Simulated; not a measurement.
# Zn$_{2}$SeS: what the fields show

Input file:

```
crystal:
  lattice:
    - [1.9537496344, 1.1279978773, 6.383653157]
    - [-1.9537496344, 1.1279978773, 6.383653157]
    - [0.0, -2.2559957547, 6.383653157]
  atoms:
    - { symbol: Se, position: [0.62452694, 0.62452694, 0.62452694] }
    - { symbol: Zn, position: [0.49637739, 0.49637739, 0.49637739] }
    - { symbol: Zn, position: [0.00374386, 0.00374386, 0.00374386] }
    - { symbol: S, position: [0.12535081, 0.12535081, 0.12535081] }
hamiltonian:
  xc: pbesol
  pseudopotentials: { kind: paw }
kpoints:
  mp_grid: { grid: [5, 5, 5] }
scf:
  occupations: { method: fermi_dirac, width: 0.05 }
  n_extra_bands: 10
output:
  forces: true
  stress: true
  eigenvalues: true
  dos: { projected: true, de: 0.05, nscf_kmesh: { grid: [8, 8, 8] } }
  write_density: true
  write_potential: true
  elf: true
  volumetric_format: npy
```

Command:

```sh
dft run input.yaml --threads 2 --pin off --max-ram 5632MiB --backend cpu --events-out ev --progress --plain --runs-dir out
```

Below, planes, directions and counts refer to the conventional cell (a = 3.91 Å, b = 3.91 Å, c = 19.15 Å, α = 90.00°, β = 90.00°, γ = 120.00°).

Space group R3m; a cell that goes back to a database of computed crystals (as listed there, or changed since), not necessarily the ambient phase.

Level of theory: Kohn-Sham DFT of a periodic cell, PBEsol, built-in PAW.

Core electrons are frozen (PAW), and the valence fields are smoothed inside the atomic spheres.

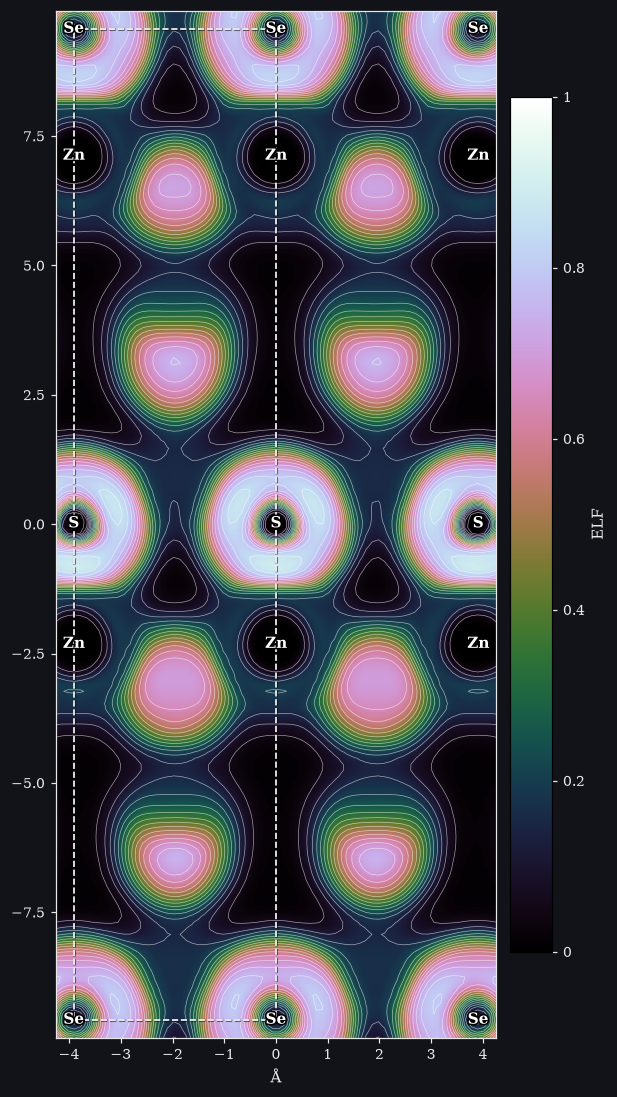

Figure 1. Electron localisation function on the (010) plane of the conventional cell.

**Read the bonding off the picture.**

Atoms in the plane: Se, Zn and S.
Zn–S (2.33 Å): the ELF peaks at about 0.90 in the valence shell of S, 0.8 Å from its nucleus, and is about 0.55 at the midpoint.

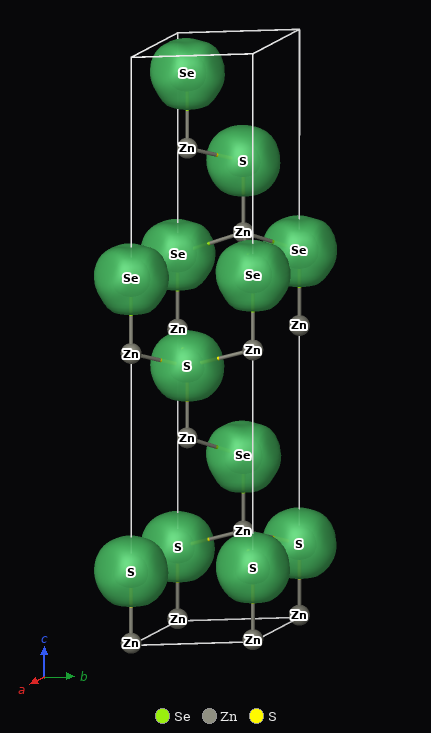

Figure 2. Isosurface of the electron localisation function at 0.7 (green), seen slightly off an axis. Core shells and regions of very low density are left out. Sticks mark near contacts.

**Where are the electrons localised?**

The ELF exceeds this value in three regions wrapped around S (the valence shell of each) and three regions wrapped around Se (the valence shell of each), counted in one cell of 12 atoms. Any copies at cell faces, edges or corners count once. Along the contacts the grid gives the following. Zn–Se (2.42 Å): the ELF is about 0.60 at the midpoint.

**Does the calculation make it a metal, or give it a gap?**

It is gapped, with a Kohn–Sham gap of 1.4 eV at the computed k-points (the band edges may lie off the mesh, which would make the gap smaller).

Cost: the run behind this (4 atoms in its input) took 5.1 s on 2 threads of Intel Xeon 6975P-C (Granite Rapids), with a peak memory of 0.47 GiB. The host was shared, so the time is rough. The program was a development build.
